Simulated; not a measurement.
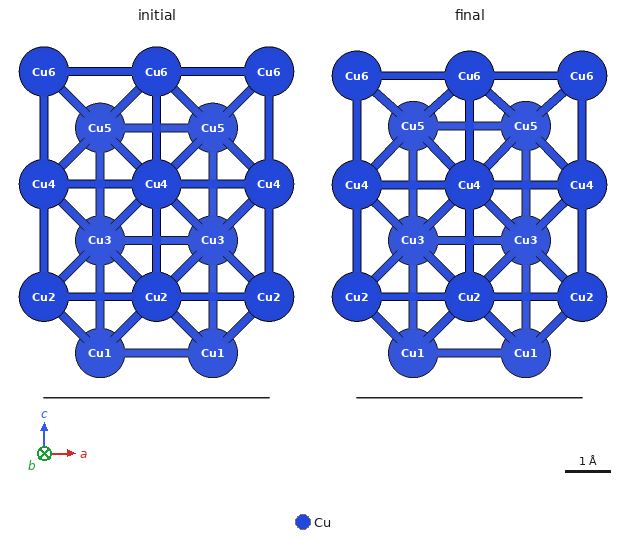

The structure of a slab of composition Cu (cut from the Fm-3m phase) before (left) and after (right) a constrained relaxation, at one scale.

The picture is a ball-and-stick view of the 2 × 1 repeat of the cell, outlined in the plane, without the vacuum, seen along the b axis.

Case: clean slab, lower half held. The slab is the (1 1 0) face of Cu. 3 atoms are held fixed.

These are results of DFT PBEsol, scalar-relativistic, plane waves, PAW, not measurements. Settings: plane-wave cutoff 420 eV; k-point mesh 11 × 8 × 1; occupations gaussian; smearing width 0.1 eV; no spin polarisation; dipole correction; atoms relaxed in a fixed cell; force threshold 0.03 eV/Å; at most 70 steps.

What changed between the two?

Answer. After 2 accepted moves (3 points after the start) the energy has fallen by 31.4 meV per cell of the calculation. The largest force component left free by the constraints goes from 0.48 to 0.021 eV/Å. 1 step only repeated the SCF at the same geometry. The atom that moves furthest is Cu6 (0.094 Å along the normal (−c)). The cell stays as it was. Near-neighbour distances that change, for instance: Cu4–Cu6 2.520 → 2.441 Å, Cu5–Cu6 2.520 → 2.455 Å, Cu3–Cu5 2.520 → 2.560 Å, Cu4–Cu5 2.520 → 2.548 Å.

A run of the PBEsol relaxation behind this (6 atoms in its input) needed 2.1 min on 2 threads of Intel Xeon Platinum 8259CL (Skylake/Cascade Lake), with a peak memory of 0.72 GiB. Command: `dft run input.yaml --threads 2 --pin off --max-ram 5120MiB --backend cpu --events-out ev --progress --plain --runs-dir out`. The host was shared, so the time is rough. The program was a development build.
